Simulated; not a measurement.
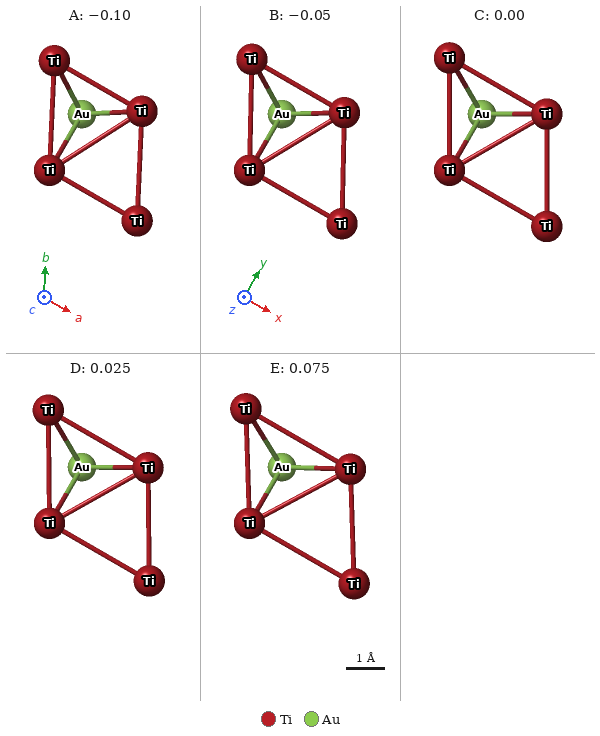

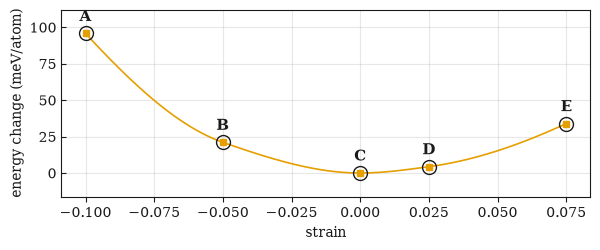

A scan of solid TiAu (P-6m2): the cell is strained along x alone, with the atoms kept at their fractional coordinates. x, y and z are the Cartesian axes of the input. The lettered frames are marked on the plot. The picture is a ball-and-stick view of the cell of the calculation, seen along the c axis.

Level of theory: DFT PBE, scalar-relativistic, plane waves, PAW. Settings: plane-wave cutoff 420 eV; k-point mesh 24 × 24 × 14; occupations gaussian; smearing width 0.15 eV; collinear spin. Energies (free energies at the smearing named) are counted from the relaxed crystal.

Read off the main features of the energy profile.

Of the computed points the lowest is at the strain 0.00, 0.0 meV/atom. The end points stand at 95.8 meV/atom (−0.10) and 33.9 meV/atom (0.075). The distortion takes the space group from P-6m2 to Amm2. At the strain −0.10 the cell of the drawing goes a 2.979 → 2.681 Å, b 2.979 → 2.908 Å, γ 120.0° → 117.5°.

The computed points:

```csv
strain,energy change (meV/atom)
−0.100,95.8
−0.050,21.1
0.000,0.0
0.025,4.3
0.075,33.9
```

Timing: 5 of the runs behind this (PBE single point; inputs of 2 atoms) took 60 s to 2.9 min of wall time each (median 2.6 min), on one thread of Intel Xeon 6975P-C (Granite Rapids). Launch command: `dft run input.yaml --threads 1 --pin off --max-ram 2560MiB --backend cpu --events-out ev --progress --plain --runs-dir out`. The hosts were shared, so the times are rough. The program was a development build.
